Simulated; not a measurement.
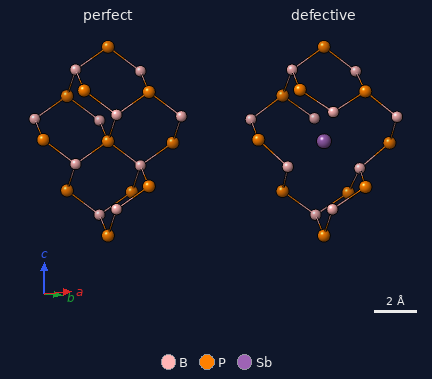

Left: perfect BP. Right: the same region with one point defect, after relaxing the atoms in a supercell of 32 sites. The picture is a ball-and-stick view of the atoms within 4.6 Å of one point, in a slice 4.2 Å thick across the line of sight, seen from a free direction.

The calculation used DFT PBE, scalar-relativistic, plane waves, PAW. (plane-wave cutoff 420 eV; k-point mesh 2 × 2 × 2; occupations gaussian; smearing width 0.01 eV; mesh shifted by (0.5, 0.5, 0.5); collinear spin) The cell is small and the k-mesh coarse, so the numbers are rough. A uniform background neutralises the charged cell. The axes drawn are those of the host's conventional cell.

Which defect is it?

A phosphorus atom is replaced by antimony.

The charge state of the cell is +1.

How does the lattice respond?

In the host the P atom has 4 B at 1.97 Å; the Sb atom ends with 4 B at 2.18 to 2.20 Å. Of the host's atoms, a boron atom moves furthest from its site, by 0.23 Å.

Wall-clock times with 32 atoms in the input, where recorded: PBE single point, 1.7 s; PBE relaxation, 91 s. They ran on 4 threads of Arm Neoverse V2. This isn't a like-for-like benchmark. The machines were shared with other jobs. The program was a development build.
